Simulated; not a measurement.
**Run report: Co, geometry relaxation (part 4 of 4)**

The same run, continued: Co (6 atoms in the cell); DFT PBE, scalar-relativistic, plane waves, PAW, spin-polarised; cutoff 420 eV, 1×1×8 k-mesh, Gaussian smearing of 0.05 eV, collinear spins. The structure derives from an entry of the Crystallography Open Database. It belongs to a series of runs on one base structure; here: wire along [0 0 1], 6 atoms a period.

Geometry of the input (Å; fractional positions):
```
12.7000  0.0000  0.0000
0.0000  12.9000  0.0000
0.0000  0.0000  4.0331
Co 0.4509  0.3605  0.2500
Co 0.3527  0.5279  0.2500
Co 0.5491  0.5279  0.2500
Co 0.4509  0.4721  0.7500
Co 0.6473  0.4721  0.7500
Co 0.5491  0.6395  0.7500
```

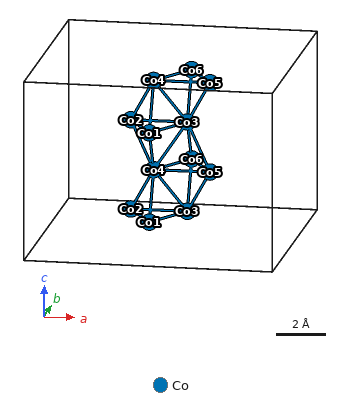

Figure 1. The geometry at step 5 of the log (ball-and-stick view of the 2 repeat of the cell, with the vacuum cut short, seen slightly off an axis; atoms are numbered from 1 in the order of the input).

Trajectory as extended XYZ, continued:
```
6
Lattice="12.7000 0.0000 0.0000 0.0000 12.9000 0.0000 0.0000 0.0000 3.8128" Properties=species:S:1:pos:R:3:forces:R:3 step=3 energy=-30746.46489 pressure_GPa=0.88
Co    5.7704    4.8579    0.9532    0.2224  -1.1393   0.0000
Co    4.6831    6.7463    0.9532   -0.8764   0.7589   0.0000
Co    7.0011    6.8293    0.9532    0.0465   0.0115   0.0000
Co    5.6989    6.0707    2.8596   -0.0465  -0.0115   0.0000
Co    8.0169    6.1537    2.8596    0.8764  -0.7589   0.0000
Co    6.9296    8.0421    2.8596   -0.2224   1.1393   0.0000
6
Lattice="12.7000 0.0000 0.0000 0.0000 12.9000 0.0000 0.0000 0.0000 3.8356" Properties=species:S:1:pos:R:3:forces:R:3 step=4 energy=-30746.58392 pressure_GPa=-0.17
Co    5.7700    4.7932    0.9589   -0.0387   0.1820   0.0000
Co    4.6266    6.7780    0.9589    0.1331  -0.1249   0.0000
Co    6.9918    6.8218    0.9589    0.0198   0.0072   0.0000
Co    5.7082    6.0782    2.8767   -0.0198  -0.0072   0.0000
Co    8.0734    6.1220    2.8767   -0.1331   0.1249   0.0000
Co    6.9300    8.1068    2.8767    0.0387  -0.1820   0.0000
6
Lattice="12.7000 0.0000 0.0000 0.0000 12.9000 0.0000 0.0000 0.0000 3.8161" Properties=species:S:1:pos:R:3:forces:R:3 step=5 energy=-30746.58975 pressure_GPa=0.00
Co    5.7639    4.8003    0.9540   -0.0075  -0.0014   0.0000
Co    4.6282    6.7704    0.9540   -0.0015  -0.0064   0.0000
Co    6.9921    6.8203    0.9540    0.0167   0.0080   0.0000
Co    5.7079    6.0797    2.8620   -0.0167  -0.0080   0.0000
Co    8.0718    6.1296    2.8620    0.0015   0.0064   0.0000
Co    6.9361    8.0997    2.8620    0.0075   0.0014   0.0000
6
Lattice="12.7000 0.0000 0.0000 0.0000 12.9000 0.0000 0.0000 0.0000 3.8161" Properties=species:S:1:pos:R:3:forces:R:3 step=6 energy=-30746.58599 pressure_GPa=0.00
Co    5.7639    4.8003    0.9540   -0.0074  -0.0016   0.0000
Co    4.6282    6.7704    0.9540   -0.0017  -0.0063   0.0000
Co    6.9921    6.8203    0.9540    0.0165   0.0078   0.0000
Co    5.7079    6.0797    2.8620   -0.0165  -0.0078   0.0000
Co    8.0718    6.1296    2.8620    0.0017   0.0063   0.0000
Co    6.9361    8.0997    2.8620    0.0074   0.0016   0.0000
```

Results in brief:

```csv
quantity,value
outcome,converged
electrons treated,102
free energy,−30746.5860 eV
Fermi energy,−1.356 eV
gap on the k-point mesh,none (metallic)
net moment of the cell,11.27 μB
integrated absolute moment,12.26 μB
final volume,625.18 Å³
largest force (length of the vector) at the end,0.018 eV/Å
hardware,"4 threads of Intel Xeon @ 2.50GHz (Skylake/Cascade Lake), 192 GiB of memory available, shared host"
wall time,2 min (CPU time 7.5 min)
peak memory,1.5 GiB
```

Notes:

Warnings of the run: the exchange-correlation potential is rough where the density is thin.
